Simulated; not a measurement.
# Cu3O2: geometry relaxation (part 1 of 2)

System: Cu3O2 (5 atoms in the cell).
Method: DFT PBE, scalar-relativistic, plane waves, PAW, no spin polarisation.

The structure derives from a Materials Project entry. It belongs to a series of runs on one base structure; here: structure listed in a database for this formula (I4/mmm, No. 139).

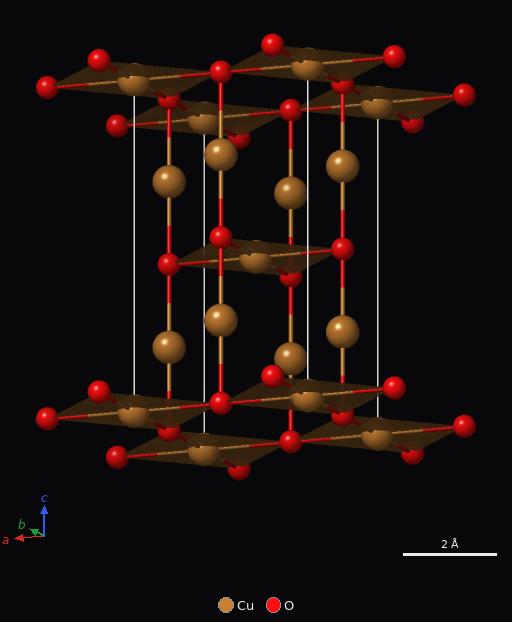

*The structure as given in the input (polyhedral view of the cell 2 times as large as that of the calculation, set on its symmetry axes, seen at an oblique angle; polyhedra are completed across the faces of the cell).*

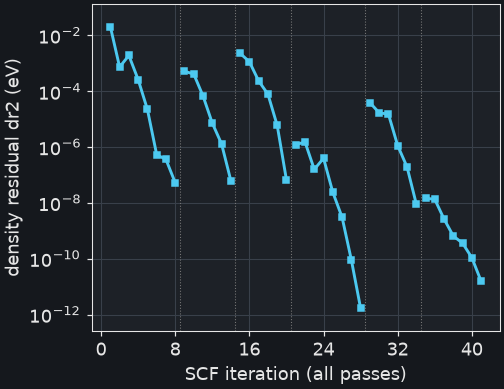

*Convergence of the self-consistent field: density residual dr2 against the SCF iteration. The dotted lines part the SCF passes of the relaxation: geometry steps, rejected trials and re-solves on a re-selected basis.*

The 6 passes take 6 to 8 iterations each, 41 in all.

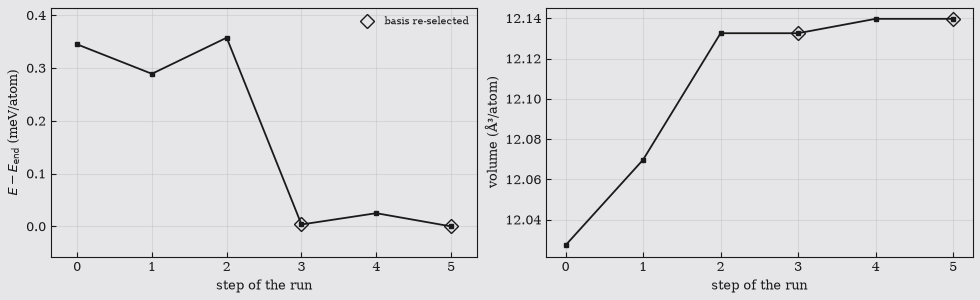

*Progress of the relaxation, step by step (the first geometry is step 0 here and step 1 in the log).*

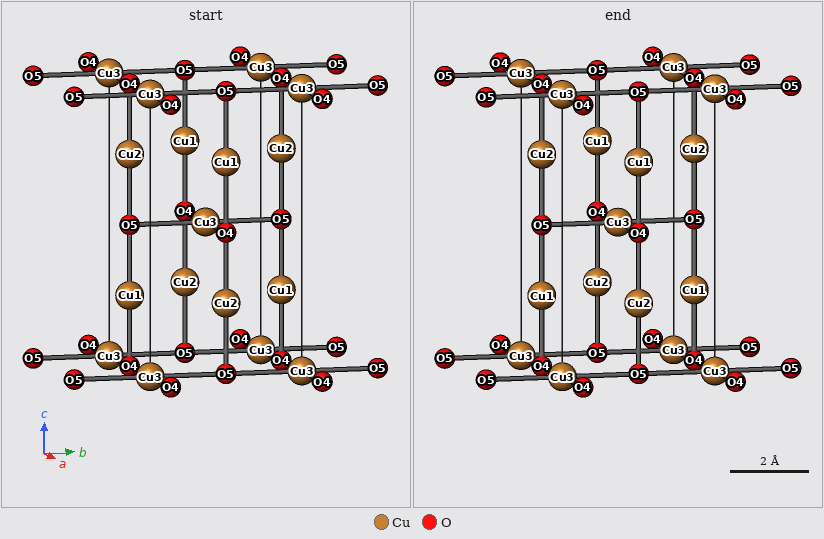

*Before (left) and after (right) the relaxation, at one scale (ball-and-stick view of the cell 2 times as large as that of the calculation, set on its symmetry axes, with bonded neighbours outside it, seen slightly off an axis).*

The atoms keep their places relative to the cell (all moves are under 0.005 Å). The volume changes by +0.9 %, with a = b 4.046 → 4.067 Å (+0.5 %), c 7.347 → 7.339 Å (−0.1 %). Among the contacts that change: Cu3–O4 2.023 → 2.033 Å. The space group stays I4/mmm (No. 139). The energy falls by 0.3 meV per atom in 3 geometry steps. All forces vanish by symmetry, so only the cell relaxes. The pressure goes from 0.71 to 0.01 GPa. The energy change given includes the shifts at the re-selections in mid-walk, which come without any move. A last SCF at the same geometry on a re-selected plane-wave basis shifts the energy by next to nothing (0.0 meV per atom). (Atoms are counted from 1 in the order of the input.)

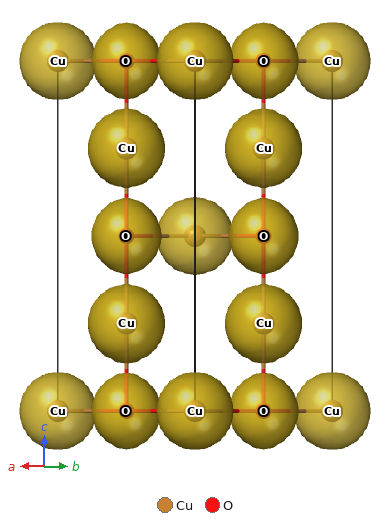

*Isosurface of the valence pseudo-density at 1 e/Å³ (yellow), seen along [110]. Sticks mark near contacts. The outline is the cell set on symmetry axes.*

At this value the density breaks into separate islands; it holds about 80 % of the electrons treated as valence (semicore included). It is pinched off along the Cu–O (1.83 Å) and Cu–O (2.03 Å) contacts. On the grid the lowest density along these lines, outside the cores, is 0.83 e/Å³ (Cu–O, 1.83 Å) and 0.52 e/Å³ (Cu–O, 2.03 Å). The fields are those of the smooth PAW valence density.

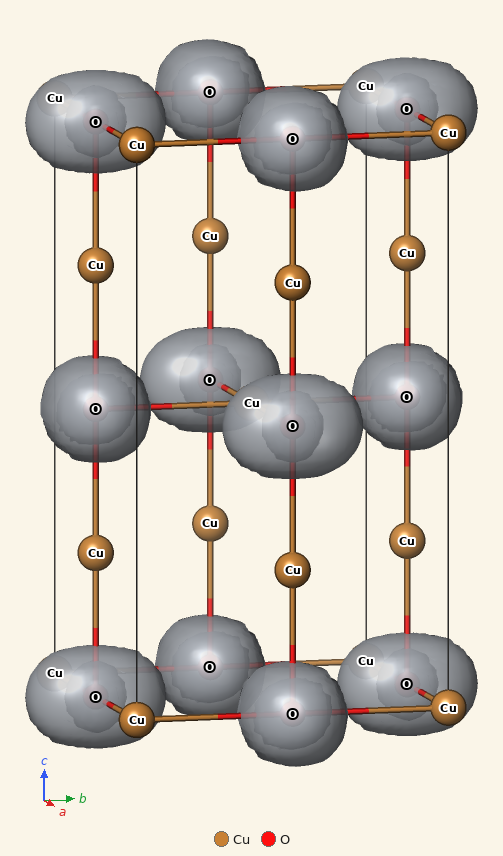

*Isosurface of the electron localisation function at 0.75 (grey), seen at an oblique angle. Core shells and regions of very low density are left out. Sticks mark near contacts. The outline is the cell set on symmetry axes.*

Profiles from the grid: Cu–O (1.83 Å): the ELF is about 0.20 at the midpoint; a polar contact without a shared pair, in a metal. Cu–O (2.03 Å): the ELF is about 0.20 at the midpoint (a polar contact without a shared pair, in a metal).

The input that produced these results follows, with the program's output.

The input
```yaml
crystal:
  lattice:
    - [-2.022982, 2.022982, 3.673617]
    - [2.022982, -2.022982, 3.673617]
    - [2.022982, 2.022982, -3.673617]
  atoms:
    - { symbol: Cu, position: [0.25, 0.75, 0.5] }
    - { symbol: Cu, position: [0.75, 0.25, 0.5] }
    - { symbol: Cu, position: [0.0, 0.0, 0.0] }
    - { symbol: O, position: [0.0, 0.5, 0.5] }
    - { symbol: O, position: [0.5, 0.0, 0.5] }
basis:
  ecutwfc: 420
kpoints:
  mp_grid: { grid: [14, 14, 14] }
hamiltonian:
  xc: pbe
scf:
  occupations: { method: gaussian, width: 0.1 }
output:
  forces: true
  stress: true
  eigenvalues: true
  write_density: true
  write_potential: true
  elf: true
  volumetric_format: npy
relax:
  adjacent_minimum: "off"
  f_tol: 0.01
  max_steps: 80
  cell: { stress_tol: 0.05 }
```

Launched with:
```bash
dft run input.yaml --threads 1 --pin off --max-ram 2560MiB --backend cpu --events-out ev --progress --plain --runs-dir out
```

Log
```
Engine: dft, x86_64-unknown-linux-gnu
Pseudopotentials: kind: paw
Pseudopotential: Cu, paw, valence charge 19, recommended cutoff 420 eV (normal), Cu.paw
Pseudopotential: O, paw, valence charge 6, recommended cutoff 420 eV (normal), O.paw
Functional definition: PBE
  parameter kappa = 0.804
  parameter beta = 0.06672455060314922
  exchange = pbe_x(kappa = kappa, mu = beta*pi^2/3)
  correlation = pbe_c(beta = beta)
Crystal: 5 atoms, lattice volume = 60.136 Å³
Basis set: ecut = 420 eV, 1209 PW (Γ), exchange–correlation on 64×64×64 points (8 copies of the dense FFT grid, shifted against one another)
Bands: 42, of which v1, the nominal top of the filled ones, is band 35 counted from 1 (34 counted from 0)
Symmetry: 16 space group operations
Space group: I4/mmm (ITA 139), of the structure as read, at distance tolerance 3.9e-5 Å
k-points: 244 of 2744
Non-local potential: Cu, projectors of the file, l = 0: 3, l = 1: 2, l = 2: 3, l = 3: 1
Non-local potential: O, projectors of the file, l = 0: 2, l = 1: 2, l = 2: 1
PAW form: soft (Blöchl's): semilocal exchange-correlation on the pseudo side does not see the compensation charge
PAW one-centre angular grid: Cu, 590 points (default); XC on 64 Gauss nodes
PAW one-centre angular grid: O, 110 points (default); XC on 64 Gauss nodes
Initial density: superposition of atomic densities (neutral atoms: chi_scale 0, normalization atom), corrected by the library's trained network
Initial wavefunctions: pseudopotential atomic-orbital guess
Functional: x = pbe(κ = 0.804, μ = 0.2195149727645171), c = pbe(β = 0.06672455060314922)
SCF iter   1: F=—  HF=-21006.984086 eV  |F-HF|=—  |Δ(HF+E_count)|=         —  Δρ=6.99e-3  dr2=2.07e-2  ethr=1.77e-3  ⟨swp⟩=5.6  Hψ=38498  notcnv=0  defer=112
preconditioner: auto → LDOS  [metal: Δε(μ)=0.001 eV  Ē_g=10.885 eV  σ=0.100 eV  W_gap=0.01  n_scr=22 (ndim 8)  ℏωp=32.1 eV  f_vac=0.087  D(μ)=2.20/eV (n_scr^D=14)  β→1.0]
SCF iter   2: F=—  HF=-21006.980748 eV  |F-HF|=—  |Δ(HF+E_count)|=   3.34e-3  Δρ=1.40e-3  dr2=7.39e-4  ethr=3.01e-5  ⟨swp⟩=2.0  Hψ=13261  notcnv=0  defer=135
SCF iter   3: F=—  HF=-21006.981125 eV  |F-HF|=—  |Δ(HF+E_count)|=   3.77e-4  Δρ=2.30e-3  dr2=1.91e-3  ethr=1.07e-6  ⟨swp⟩=2.0  Hψ=17877  notcnv=0  defer=135
SCF iter   4: F=—  HF=-21006.980828 eV  |F-HF|=—  |Δ(HF+E_count)|=   2.97e-4  Δρ=8.13e-4  dr2=2.62e-4  ethr=1.07e-6  ⟨swp⟩=2.0  Hψ=17868  notcnv=0  defer=135
SCF iter   5: F=—  HF=-21006.980747 eV  |F-HF|=—  |Δ(HF+E_count)|=   8.20e-5  Δρ=2.47e-4  dr2=2.23e-5  ethr=3.80e-7  ⟨swp⟩=2.0  Hψ=14660  notcnv=0  defer=135
SCF iter   6: F=—  HF=-21006.980737 eV  |F-HF|=—  |Δ(HF+E_count)|=   9.53e-6  Δρ=3.77e-5  dr2=5.34e-7  ethr=3.24e-8  ⟨swp⟩=2.1  Hψ=14976  notcnv=0  defer=135
SCF iter   7: F=—  HF=-21006.980737 eV  |F-HF|=—  |Δ(HF+E_count)|=   1.77e-7  Δρ=2.87e-5  dr2=3.60e-7  ethr=1.45e-10  ⟨swp⟩=12.1  Hψ=70688  notcnv=0
SCF iter   8: F=-21006.980737 eV  HF=-21006.980737 eV  |F-HF|=5.74e-8  |Δ(HF+E_count)|=   3.07e-8  Δρ=1.08e-5  dr2=5.30e-8  ethr=1.45e-10  ⟨swp⟩=6.1  Hψ=59676  notcnv=0
SCF 1 converged in 8 iterations: F = -21006.980737 eV  dr2 = 5.30e-8
  greatest PAW one-centre occupation: 1.000 electrons in one spin orbital (limit 2), on the Cu atom at site 2 (counted from 0), in its partial waves of l = 0
relax step   1: F+E_penalty+E_count = -21006.98073706 eV  Δ(F+E_penalty+E_count) = +0.000e0 eV  max|allowed force component| = 4.510e-18 eV/Å  Δτ_max = 0.0000 Å  P = +0.709 GPa  Ω = 60.136 Å³  (8 SCF iters, dr2 threshold 1.00e-7 eV, accepted)
Crystal: 5 atoms, lattice volume = 60.349 Å³
Initial density: handed on by an earlier stage of this run
Initial wavefunctions: those handed on with the density
iter 1 solved again at ethr=8.06e-7 eV; its pass at ethr=3.10e-3 eV (dr2=5.56e-4 eV) is discarded
SCF iter   1: F=—  HF=-21006.981091 eV  |F-HF|=—  |Δ(HF+E_count)|=         —  Δρ=1.08e-3  dr2=5.21e-4  ethr=8.06e-7  ⟨swp⟩=2.1  Hψ=41333  notcnv=0
preconditioner: auto → LDOS  [metal: Δε(μ)=0.003 eV  Ē_g=10.864 eV  σ=0.100 eV  W_gap=0.02  n_scr=22 (ndim 8)  ℏωp=32.1 eV  f_vac=0.088  D(μ)=2.18/eV (n_scr^D=14)  β→1.0]
SCF iter   2: F=—  HF=-21006.981121 eV  |F-HF|=—  |Δ(HF+E_count)|=   3.03e-5  Δρ=1.05e-3  dr2=4.12e-4  ethr=7.55e-7  ⟨swp⟩=2.0  Hψ=14824  notcnv=0
SCF iter   3: F=—  HF=-21006.981024 eV  |F-HF|=—  |Δ(HF+E_count)|=   9.68e-5  Δρ=3.69e-4  dr2=6.76e-5  ethr=5.97e-7  ⟨swp⟩=2.0  Hψ=13270  notcnv=0
SCF iter   4: F=—  HF=-21006.981016 eV  |F-HF|=—  |Δ(HF+E_count)|=   7.85e-6  Δρ=1.32e-4  dr2=7.20e-6  ethr=9.80e-8  ⟨swp⟩=1.6  Hψ=10433  notcnv=0
SCF iter   5: F=—  HF=-21006.981017 eV  |F-HF|=—  |Δ(HF+E_count)|=   2.47e-7  Δρ=6.07e-5  dr2=1.30e-6  ethr=1.04e-8  ⟨swp⟩=2.3  Hψ=13154  notcnv=0
SCF iter   6: F=-21006.981016 eV  HF=-21006.981016 eV  |F-HF|=5.69e-8  |Δ(HF+E_count)|=   1.00e-7  Δρ=1.22e-5  dr2=6.26e-8  ethr=7.25e-10  ⟨swp⟩=9.0  Hψ=74294  notcnv=0
SCF 2 converged in 6 iterations: F = -21006.981016 eV  dr2 = 6.26e-8
relax step   2: F+E_penalty+E_count = -21006.98101640 eV  Δ(F+E_penalty+E_count) = -2.793e-4 eV  max|allowed force component| = 4.857e-18 eV/Å  Δτ_max = 0.0000 Å  P = +0.357 GPa  Ω = 60.349 Å³  energy of the carried Pulay correction = -6.708e-4 eV  (6 SCF iters, dr2 threshold 5.00e-7 eV, accepted)
Crystal: 5 atoms, lattice volume = 60.663 Å³
Basis set: ecut = 420 eV, 1201 PW (Γ), exchange–correlation on 64×64×64 points (8 copies of the dense FFT grid, shifted against one another)
iter 1 solved again at ethr=3.45e-6 eV; its pass at ethr=3.10e-3 eV (dr2=2.38e-3 eV) is discarded
SCF iter   1: F=—  HF=-21006.980942 eV  |F-HF|=—  |Δ(HF+E_count)|=         —  Δρ=2.22e-3  dr2=2.29e-3  ethr=3.45e-6  ⟨swp⟩=2.1  Hψ=42757  notcnv=0
preconditioner: auto → LDOS  [metal: Δε(μ)=0.002 eV  Ē_g=10.839 eV  σ=0.100 eV  W_gap=0.01  n_scr=22 (ndim 8)  ℏωp=32.0 eV  f_vac=0.089  D(μ)=2.21/eV (n_scr^D=14)  β→1.0]
SCF iter   2: F=—  HF=-21006.980926 eV  |F-HF|=—  |Δ(HF+E_count)|=   1.54e-5  Δρ=1.73e-3  dr2=1.14e-3  ethr=3.32e-6  ⟨swp⟩=2.0  Hψ=14313  notcnv=0
SCF iter   3: F=—  HF=-21006.980687 eV  |F-HF|=—  |Δ(HF+E_count)|=   2.39e-4  Δρ=6.57e-4  dr2=2.34e-4  ethr=1.65e-6  ⟨swp⟩=2.0  Hψ=14547  notcnv=0
SCF iter   4: F=—  HF=-21006.980677 eV  |F-HF|=—  |Δ(HF+E_count)|=   9.58e-6  Δρ=4.10e-4  dr2=7.85e-5  ethr=3.39e-7  ⟨swp⟩=1.0  Hψ=10248  notcnv=0
SCF iter   5: F=—  HF=-21006.980674 eV  |F-HF|=—  |Δ(HF+E_count)|=   3.09e-6  Δρ=1.35e-4  dr2=6.00e-6  ethr=1.14e-7  ⟨swp⟩=2.1  Hψ=11489  notcnv=0
SCF iter   6: F=-21006.980674 eV  HF=-21006.980674 eV  |F-HF|=1.59e-7  |Δ(HF+E_count)|=   8.21e-8  Δρ=2.18e-5  dr2=6.63e-8  ethr=7.25e-10  ⟨swp⟩=6.9  Hψ=69336  notcnv=0
the search or the solves at the SCF's close seem to have found levels that the self-consistency loop had missed (the run counts 1). By its estimate they hold under 1e-12 electrons; where the run keeps them, the occupations were computed again with them
SCF 3 converged in 6 iterations: F = -21006.980674 eV  dr2 = 6.63e-8
relax step   3: F+E_penalty+E_count = -21006.98067448 eV  Δ(F+E_penalty+E_count) = +3.419e-4 eV  max|allowed force component| = 2.776e-18 eV/Å  Δτ_max = 0.0000 Å  P = -0.005 GPa  Ω = 60.663 Å³  energy of the carried Pulay correction = -1.693e-3 eV  (6 SCF iters, dr2 threshold 5.00e-7 eV, accepted)
Initial wavefunctions: pseudopotential atomic-orbital guess (no wavefunctions were taken with the density)
iter 1 solved again at ethr=6.77e-8 eV; its pass at ethr=3.10e-3 eV (dr2=4.67e-5 eV) is discarded
```

Run time: the PBE cell relaxation behind this (5 atoms in its input) took 1.7 min (wall time) on one thread of Intel Xeon 6975P-C (Granite Rapids), with a peak memory of 0.72 GiB. The host was shared, and the program was a development build.
